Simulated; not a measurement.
**Geometry relaxation, with input and output: CuCl (part 1 of 2)**

CuCl (P6₃mc, 4 atoms in the cell), computed with DFT PBEsol, scalar-relativistic, plane waves, PAW, no spin polarisation.

The structure derives from an entry of the Crystallography Open Database.

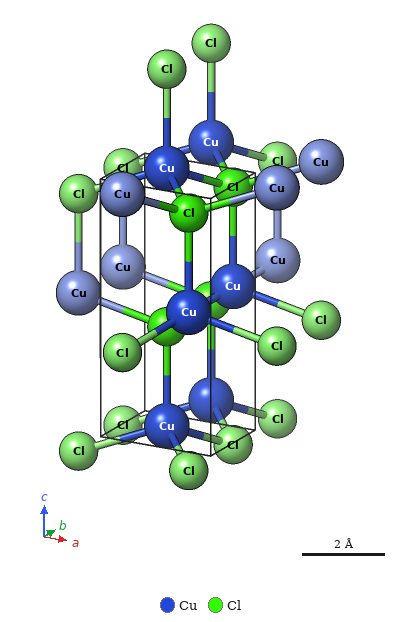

Figure 1. The structure as given in the input (ball-and-stick view of the cell of the calculation, repeated 1 × 2 × 1, seen slightly off an axis; neighbours outside the cell are drawn fainter).

### Input
```yaml
crystal:
  lattice:
    - [3.9229904202, 0.0, 0.0]
    - [-1.9614952101, 3.3974093627, 0.0]
    - [0.0, 0.0, 6.4413290603]
  atoms:
    - { symbol: Cu, position: [0.3333333333, 0.6666666667, 0.0] }
    - { symbol: Cu, position: [0.6666666667, 0.3333333333, 0.5] }
    - { symbol: Cl, position: [0.3333333333, 0.6666666667, 0.385] }
    - { symbol: Cl, position: [0.6666666667, 0.3333333333, 0.885] }
basis:
  ecutwfc: 420
  ecutrho_ratio: 4
kpoints:
  mp_grid: { grid: [10, 10, 6] }
hamiltonian:
  xc: pbesol
scf:
  occupations: { method: gaussian, width: 0.05 }
output:
  forces: true
  stress: true
  eigenvalues: true
relax:
  f_tol: 0.01
  max_steps: 60
  cell: { stress_tol: 0.04 }
```

Launch command:
```bash
dft run input.yaml --threads 4 --pin off --max-ram 9216MiB --backend cpu --events-out ev --progress --plain --runs-dir out
```

### Log
```
Engine: dft, aarch64-unknown-linux-gnu
Pseudopotentials: kind: paw
Pseudopotential: Cu, paw, valence charge 19, recommended cutoff 420 eV (normal), Cu.paw
Pseudopotential: Cl, paw, valence charge 7, recommended cutoff 420 eV (normal), Cl.paw
Functional definition: PBEsol
  exchange = pbesol_x
  correlation = pbesol_c
Crystal: 4 atoms, lattice volume = 85.850 Å³
Basis set: ecut = 420 eV, 1713 PW (Γ), exchange–correlation on 54×54×90 points (8 copies of the dense FFT grid, shifted against one another)
Bands: 32, of which v1, the nominal top of the filled ones, is band 26 counted from 1 (25 counted from 0)
Symmetry: 12 space group operations
Space group: P63mc (ITA 186), of the structure as read, at distance tolerance 4.4e-5 Å
k-points: 56 of 600 (time reversal used)
Non-local potential: Cu, projectors of the file, l = 0: 3, l = 1: 2, l = 2: 3, l = 3: 1
Non-local potential: Cl, projectors of the file, l = 0: 2, l = 1: 2, l = 2: 2
PAW form: soft (Blöchl's): semilocal exchange-correlation on the pseudo side does not see the compensation charge
PAW frozen core: Cu, regenerated for the run's functional, and the local potential with it (the file was generated under x = pbe(κ = 0.804, μ = 0.2195149727645171), c = pbe(β = 0.06672455060314922))
PAW frozen core: Cl, regenerated for the run's functional, and the local potential with it (the file was generated under x = pbe(κ = 0.804, μ = 0.2195149727645171), c = pbe(β = 0.06672455060314922))
PAW one-centre angular grid: Cu, 590 points (default); XC on 64 Gauss nodes
PAW one-centre angular grid: Cl, 110 points (default); XC on 64 Gauss nodes
Initial density: superposition of atomic densities (neutral atoms: chi_scale 0, normalization atom), corrected by the library's trained network
Initial wavefunctions: pseudopotential atomic-orbital guess
Functional: x = pbesol(κ = 0.804, μ = 0.12345679012345678), c = pbesol(β = 0.046)
SCF iter   1: F=—  HF=-15300.369509 eV  |F-HF|=—  |Δ(HF+E_count)|=         —  Δρ=9.46e-3  dr2=5.27e-2  ethr=1.77e-3  ⟨swp⟩=6.3  Hψ=7704  notcnv=0
preconditioner: auto → Resta (q_TF=auto, 2.510 Å⁻¹)  ε∞=8.0  [insulator: Δε(μ)=0.220 eV  Ē_g=9.102 eV  σ=0.050 eV  W_gap=1.00  n_scr=22 (ndim 8)  ℏωp=24.0 eV  f_vac=0.169  D(μ)=0.00/eV (n_scr^D=0)  ε∞_Penn≈8.0]
SCF iter   2: F=—  HF=-15300.361445 eV  |F-HF|=—  |Δ(HF+E_count)|=   8.06e-3  Δρ=5.63e-3  dr2=1.93e-2  ethr=1.01e-4  ⟨swp⟩=2.9  Hψ=3871  notcnv=0  defer=109
SCF iter   3: F=—  HF=-15300.355467 eV  |F-HF|=—  |Δ(HF+E_count)|=   5.98e-3  Δρ=2.25e-3  dr2=4.34e-3  ethr=3.72e-5  ⟨swp⟩=3.0  Hψ=3350  notcnv=0  defer=109
SCF iter   4: F=—  HF=-15300.354502 eV  |F-HF|=—  |Δ(HF+E_count)|=   9.65e-4  Δρ=5.41e-4  dr2=3.37e-4  ethr=8.34e-6  ⟨swp⟩=3.0  Hψ=3018  notcnv=0  defer=109
SCF iter   5: F=—  HF=-15300.354583 eV  |F-HF|=—  |Δ(HF+E_count)|=   8.13e-5  Δρ=1.36e-4  dr2=2.62e-5  ethr=6.49e-7  ⟨swp⟩=2.0  Hψ=2502  notcnv=0  defer=109
SCF iter   6: F=—  HF=-15300.354609 eV  |F-HF|=—  |Δ(HF+E_count)|=   2.54e-5  Δρ=3.77e-5  dr2=1.51e-6  ethr=5.04e-8  ⟨swp⟩=2.0  Hψ=2687  notcnv=0  defer=109
SCF iter   7: F=—  HF=-15300.354611 eV  |F-HF|=—  |Δ(HF+E_count)|=   2.17e-6  Δρ=3.10e-5  dr2=7.58e-7  ethr=2.90e-9  ⟨swp⟩=2.0  Hψ=2578  notcnv=0  defer=109
SCF iter   8: F=-15300.354612 eV  HF=-15300.354612 eV  |F-HF|=2.96e-8  |Δ(HF+E_count)|=   5.43e-7  Δρ=6.05e-6  dr2=2.29e-8  ethr=1.92e-10  ⟨swp⟩=6.9  Hψ=8128  notcnv=0
SCF 1 converged in 8 iterations: F = -15300.354612 eV  dr2 = 2.29e-8
  greatest PAW one-centre occupation: 1.000 electrons in one spin orbital (limit 2), on the Cu atom at site 1 (counted from 0), in its partial waves of l = 0
relax step   1: F+E_penalty+E_count = -15300.35461154 eV  Δ(F+E_penalty+E_count) = +0.000e0 eV  max|allowed force component| = 1.745e-2 eV/Å  Δτ_max = 0.0000 Å  P = -6.187 GPa  Ω = 85.850 Å³  (8 SCF iters, dr2 threshold 1.00e-7 eV, accepted)
Crystal: 4 atoms, lattice volume = 80.397 Å³
Basis set: ecut = 420 eV, 1545 PW (Γ), exchange–correlation on 54×54×90 points (8 copies of the dense FFT grid, shifted against one another)
Initial density: handed on by an earlier stage of this run
Initial wavefunctions: those handed on with the density
iter 1 solved again at ethr=1.08e-5 eV; its pass at ethr=3.10e-3 eV (dr2=5.60e-3 eV) is discarded
SCF iter   1: F=—  HF=-15300.535410 eV  |F-HF|=—  |Δ(HF+E_count)|=         —  Δρ=3.81e-3  dr2=5.89e-3  ethr=1.08e-5  ⟨swp⟩=1.0  Hψ=8547  notcnv=0
preconditioner: auto → Resta (q_TF=auto, 2.537 Å⁻¹)  ε∞=7.9  [insulator: Δε(μ)=0.404 eV  Ē_g=9.483 eV  σ=0.050 eV  W_gap=1.00  n_scr=22 (ndim 8)  ℏωp=24.8 eV  f_vac=0.132  D(μ)=0.00/eV (n_scr^D=0)  ε∞_Penn≈7.9]
SCF iter   2: F=—  HF=-15300.534633 eV  |F-HF|=—  |Δ(HF+E_count)|=   7.77e-4  Δρ=1.17e-3  dr2=1.51e-3  ethr=1.08e-5  ⟨swp⟩=2.0  Hψ=2352  notcnv=0
SCF iter   3: F=—  HF=-15300.534415 eV  |F-HF|=—  |Δ(HF+E_count)|=   2.18e-4  Δρ=1.92e-3  dr2=1.34e-3  ethr=2.91e-6  ⟨swp⟩=2.9  Hψ=3169  notcnv=0
SCF iter   4: F=—  HF=-15300.534160 eV  |F-HF|=—  |Δ(HF+E_count)|=   2.55e-4  Δρ=2.17e-4  dr2=5.04e-5  ethr=2.57e-6  ⟨swp⟩=2.0  Hψ=2352  notcnv=0
SCF iter   5: F=—  HF=-15300.534177 eV  |F-HF|=—  |Δ(HF+E_count)|=   1.76e-5  Δρ=9.66e-5  dr2=9.19e-6  ethr=9.70e-8  ⟨swp⟩=2.0  Hψ=2128  notcnv=0
SCF iter   6: F=-15300.534184 eV  HF=-15300.534183 eV  |F-HF|=5.16e-7  |Δ(HF+E_count)|=   5.85e-6  Δρ=2.07e-5  dr2=2.92e-7  ethr=7.69e-10  ⟨swp⟩=4.6  Hψ=8178  notcnv=0
SCF 2 converged in 6 iterations: F = -15300.534184 eV  dr2 = 2.92e-7
relax step   2: F+E_penalty+E_count = -15300.53418371 eV  Δ(F+E_penalty+E_count) = -1.796e-1 eV  max|allowed force component| = 6.473e-2 eV/Å  Δτ_max = 0.0018 Å  P = -4.056 GPa  Ω = 80.397 Å³  energy of the carried Pulay correction = +1.587e-3 eV  (6 SCF iters, dr2 threshold 4.00e-7 eV, accepted)
Crystal: 4 atoms, lattice volume = 71.418 Å³
Basis set: ecut = 420 eV, 1387 PW (Γ), exchange–correlation on 54×54×90 points (8 copies of the dense FFT grid, shifted against one another)
iter 1 solved again at ethr=4.59e-5 eV; its pass at ethr=3.10e-3 eV (dr2=2.39e-2 eV) is discarded
SCF iter   1: F=—  HF=-15300.610468 eV  |F-HF|=—  |Δ(HF+E_count)|=         —  Δρ=9.19e-3  dr2=2.67e-2  ethr=4.59e-5  ⟨swp⟩=1.8  Hψ=9173  notcnv=0
preconditioner: auto → Resta (q_TF=auto, 2.588 Å⁻¹)  ε∞=7.8  [insulator: Δε(μ)=0.604 eV  Ē_g=10.093 eV  σ=0.050 eV  W_gap=1.00  n_scr=22 (ndim 8)  ℏωp=26.4 eV  f_vac=0.091  D(μ)=0.00/eV (n_scr^D=0)  ε∞_Penn≈7.8]
SCF iter   2: F=—  HF=-15300.608602 eV  |F-HF|=—  |Δ(HF+E_count)|=   1.87e-3  Δρ=2.81e-3  dr2=6.11e-3  ethr=4.59e-5  ⟨swp⟩=2.9  Hψ=3538  notcnv=0
SCF iter   3: F=—  HF=-15300.606550 eV  |F-HF|=—  |Δ(HF+E_count)|=   2.05e-3  Δρ=3.78e-3  dr2=4.84e-3  ethr=1.18e-5  ⟨swp⟩=2.0  Hψ=3472  notcnv=0
SCF iter   4: F=—  HF=-15300.605695 eV  |F-HF|=—  |Δ(HF+E_count)|=   8.55e-4  Δρ=7.52e-4  dr2=3.05e-4  ethr=9.30e-6  ⟨swp⟩=2.1  Hψ=2234  notcnv=0
SCF iter   5: F=—  HF=-15300.605718 eV  |F-HF|=—  |Δ(HF+E_count)|=   2.35e-5  Δρ=1.34e-4  dr2=2.38e-5  ethr=5.86e-7  ⟨swp⟩=2.8  Hψ=3144  notcnv=0
SCF iter   6: F=—  HF=-15300.605729 eV  |F-HF|=—  |Δ(HF+E_count)|=   1.05e-5  Δρ=7.47e-5  dr2=2.59e-6  ethr=4.57e-8  ⟨swp⟩=2.0  Hψ=2682  notcnv=0
SCF iter   7: F=-15300.605732 eV  HF=-15300.605732 eV  |F-HF|=2.42e-7  |Δ(HF+E_count)|=   2.98e-6  Δρ=2.02e-5  dr2=2.13e-7  ethr=7.69e-10  ⟨swp⟩=3.8  Hψ=7763  notcnv=0
SCF 3 converged in 7 iterations: F = -15300.605732 eV  dr2 = 2.13e-7
  greatest PAW one-centre occupation: 1.000 electrons in one spin orbital (limit 2), on the Cu atom at site 0 (counted from 0), in its partial waves of l = 0
relax step   3: F+E_penalty+E_count = -15300.60573205 eV  Δ(F+E_penalty+E_count) = -7.155e-2 eV  max|allowed force component| = 1.041e-2 eV/Å  Δτ_max = 0.0159 Å  P = +2.532 GPa  Ω = 71.418 Å³  energy of the carried Pulay correction = +4.441e-3 eV  (7 SCF iters, dr2 threshold 4.00e-7 eV, accepted)
Crystal: 4 atoms, lattice volume = 74.218 Å³
Basis set: ecut = 420 eV, 1449 PW (Γ), exchange–correlation on 54×54×90 points (8 copies of the dense FFT grid, shifted against one another)
iter 1 solved again at ethr=1.43e-5 eV; its pass at ethr=3.10e-3 eV (dr2=7.43e-3 eV) is discarded
SCF iter   1: F=—  HF=-15300.633951 eV  |F-HF|=—  |Δ(HF+E_count)|=         —  Δρ=4.80e-3  dr2=7.41e-3  ethr=1.43e-5  ⟨swp⟩=2.5  Hψ=9815  notcnv=0
preconditioner: auto → Resta (q_TF=auto, 2.571 Å⁻¹)  ε∞=7.8  [insulator: Δε(μ)=0.622 eV  Ē_g=9.934 eV  σ=0.050 eV  W_gap=1.00  n_scr=22 (ndim 8)  ℏωp=25.9 eV  f_vac=0.112  D(μ)=0.00/eV (n_scr^D=0)  ε∞_Penn≈7.8]
SCF iter   2: F=—  HF=-15300.633134 eV  |F-HF|=—  |Δ(HF+E_count)|=   8.17e-4  Δρ=2.16e-3  dr2=1.91e-3  ethr=1.42e-5  ⟨swp⟩=2.0  Hψ=2464  notcnv=0
SCF iter   3: F=—  HF=-15300.632752 eV  |F-HF|=—  |Δ(HF+E_count)|=   3.82e-4  Δρ=2.05e-3  dr2=1.54e-3  ethr=3.68e-6  ⟨swp⟩=2.0  Hψ=3321  notcnv=0
SCF iter   4: F=—  HF=-15300.632400 eV  |F-HF|=—  |Δ(HF+E_count)|=   3.53e-4  Δρ=2.37e-4  dr2=5.23e-5  ethr=2.97e-6  ⟨swp⟩=2.0  Hψ=2352  notcnv=0
SCF iter   5: F=—  HF=-15300.632414 eV  |F-HF|=—  |Δ(HF+E_count)|=   1.45e-5  Δρ=8.06e-5  dr2=5.95e-6  ethr=1.00e-7  ⟨swp⟩=2.9  Hψ=3093  notcnv=0
SCF iter   6: F=—  HF=-15300.632416 eV  |F-HF|=—  |Δ(HF+E_count)|=   2.03e-6  Δρ=4.20e-5  dr2=9.15e-7  ethr=1.14e-8  ⟨swp⟩=2.0  Hψ=2676  notcnv=0
SCF iter   7: F=-15300.632417 eV  HF=-15300.632417 eV  |F-HF|=5.64e-8  |Δ(HF+E_count)|=   7.04e-7  Δρ=8.20e-6  dr2=6.13e-8  ethr=7.69e-10  ⟨swp⟩=5.0  Hψ=7313  notcnv=0
SCF 4 converged in 7 iterations: F = -15300.632417 eV  dr2 = 6.13e-8
relax step   4: F+E_penalty+E_count = -15300.63241687 eV  Δ(F+E_penalty+E_count) = -2.668e-2 eV  max|allowed force component| = 1.806e-4 eV/Å  Δτ_max = 0.0320 Å  P = -0.181 GPa  Ω = 74.218 Å³  energy of the carried Pulay correction = +3.517e-3 eV  (7 SCF iters, dr2 threshold 4.00e-7 eV, accepted)
Crystal: 4 atoms, lattice volume = 73.981 Å³
Basis set: ecut = 420 eV, 1425 PW (Γ), exchange–correlation on 54×54×90 points (8 copies of the dense FFT grid, shifted against one another)
iter 1 solved again at ethr=2.84e-7 eV; its pass at ethr=3.10e-3 eV (dr2=1.48e-4 eV) is discarded
SCF iter   1: F=—  HF=-15300.632883 eV  |F-HF|=—  |Δ(HF+E_count)|=         —  Δρ=6.47e-4  dr2=1.36e-4  ethr=2.84e-7  ⟨swp⟩=3.3  Hψ=9286  notcnv=0
preconditioner: auto → Resta (q_TF=auto, 2.573 Å⁻¹)  ε∞=7.8  [insulator: Δε(μ)=0.594 eV  Ē_g=9.933 eV  σ=0.050 eV  W_gap=1.00  n_scr=22 (ndim 8)  ℏωp=25.9 eV  f_vac=0.109  D(μ)=0.00/eV (n_scr^D=0)  ε∞_Penn≈7.8]
SCF iter   2: F=—  HF=-15300.632862 eV  |F-HF|=—  |Δ(HF+E_count)|=   2.12e-5  Δρ=3.18e-4  dr2=3.74e-5  ethr=2.62e-7  ⟨swp⟩=2.0  Hψ=2352  notcnv=0
SCF iter   3: F=—  HF=-15300.632856 eV  |F-HF|=—  |Δ(HF+E_count)|=   5.20e-6  Δρ=2.68e-4  dr2=2.88e-5  ethr=7.19e-8  ⟨swp⟩=2.8  Hψ=3165  notcnv=0
SCF iter   4: F=—  HF=-15300.632849 eV  |F-HF|=—  |Δ(HF+E_count)|=   7.38e-6  Δρ=3.24e-5  dr2=8.09e-7  ethr=5.55e-8  ⟨swp⟩=2.0  Hψ=2366  notcnv=0
SCF iter   5: F=-15300.632849 eV  HF=-15300.632849 eV  |F-HF|=9.97e-9  |Δ(HF+E_count)|=   2.15e-7  Δρ=9.11e-6  dr2=7.55e-8  ethr=3.14e-10  ⟨swp⟩=5.3  Hψ=7695  notcnv=0
SCF 5 converged in 5 iterations: F = -15300.632849 eV  dr2 = 7.55e-8
relax step   5: F+E_penalty+E_count = -15300.63284931 eV  Δ(F+E_penalty+E_count) = -4.324e-4 eV  max|allowed force component| = 2.039e-3 eV/Å  Δτ_max = 0.0051 Å  P = -0.005 GPa  Ω = 73.981 Å³  energy of the carried Pulay correction = +3.594e-3 eV  (5 SCF iters, dr2 threshold 1.63e-7 eV, accepted)
Basis set: ecut = 420 eV, 1425 PW (Γ), exchange–correlation on 50×50×90 points (8 copies of the dense FFT grid, shifted against one another)
Initial wavefunctions: pseudopotential atomic-orbital guess (no wavefunctions were taken with the density)
iter 1 solved again at ethr=2.27e-7 eV; its pass at ethr=3.10e-3 eV (dr2=1.18e-4 eV) is discarded
SCF iter   1: F=—  HF=-15300.628614 eV  |F-HF|=—  |Δ(HF+E_count)|=         —  Δρ=2.67e-4  dr2=9.12e-6  ethr=2.27e-7  ⟨swp⟩=3.0  Hψ=11732  notcnv=0
preconditioner: auto → Resta (q_TF=auto, 2.573 Å⁻¹)  ε∞=7.8  [insulator: Δε(μ)=0.597 eV  Ē_g=9.935 eV  σ=0.050 eV  W_gap=1.00  n_scr=22 (ndim 8)  ℏωp=25.9 eV  f_vac=0.110  D(μ)=0.00/eV (n_scr^D=0)  ε∞_Penn≈7.8]
SCF iter   2: F=—  HF=-15300.628625 eV  |F-HF|=—  |Δ(HF+E_count)|=   1.07e-5  Δρ=4.16e-4  dr2=7.75e-5  ethr=1.75e-8  ⟨swp⟩=2.0  Hψ=3248  notcnv=0
SCF iter   3: F=—  HF=-15300.628642 eV  |F-HF|=—  |Δ(HF+E_count)|=   1.75e-5  Δρ=2.15e-4  dr2=1.30e-5  ethr=1.75e-8  ⟨swp⟩=2.0  Hψ=3248  notcnv=0
SCF iter   4: F=—  HF=-15300.628625 eV  |F-HF|=—  |Δ(HF+E_count)|=   1.78e-5  Δρ=2.12e-5  dr2=8.54e-8  ethr=1.75e-8  ⟨swp⟩=2.0  Hψ=3248  notcnv=0
SCF iter   5: F=—  HF=-15300.628627 eV  |F-HF|=—  |Δ(HF+E_count)|=   2.48e-6  Δρ=7.16e-6  dr2=6.27e-9  ethr=1.64e-10  ⟨swp⟩=2.0  Hψ=3248  notcnv=0
SCF iter   6: F=—  HF=-15300.628627 eV  |F-HF|=—  |Δ(HF+E_count)|=   1.01e-8  Δρ=9.55e-7  dr2=4.42e-10  ethr=1.21e-11  ⟨swp⟩=2.7  Hψ=2755  notcnv=0
SCF iter   7: F=—  HF=-15300.628627 eV  |F-HF|=—  |Δ(HF+E_count)|=  4.87e-10  Δρ=2.35e-7  dr2=6.85e-11  ethr=1.00e-12  ⟨swp⟩=2.1  Hψ=2499  notcnv=0
SCF iter   8: F=-15300.628627 eV  HF=-15300.628627 eV  |F-HF|=3.64e-12  |Δ(HF+E_count)|=  6.91e-11  Δρ=6.72e-8  dr2=5.19e-12  ethr=1.00e-12  ⟨swp⟩=5.3  Hψ=7321  notcnv=0
SCF 6 converged in 8 iterations: F = -15300.628627 eV  dr2 = 5.19e-12
relax step   6: F+E_penalty+E_count = -15300.62862711 eV  Δ(F+E_penalty+E_count) = +4.222e-3 eV  max|allowed force component| = 2.166e-3 eV/Å  Δτ_max = 0.0000 Å  P = +0.001 GPa  Ω = 73.981 Å³  stress off target by 1.10e-2 GPa  SCF on the basis re-selected at this cell (its energy is not comparable with the rows above)  (8 SCF iters)
```

Timing: the PBEsol cell relaxation behind this (4 atoms in its input) took 25 s (wall time) on 4 threads of Arm Neoverse V1, with a peak memory of 0.45 GiB. The host was shared with other jobs. The program was a development build.
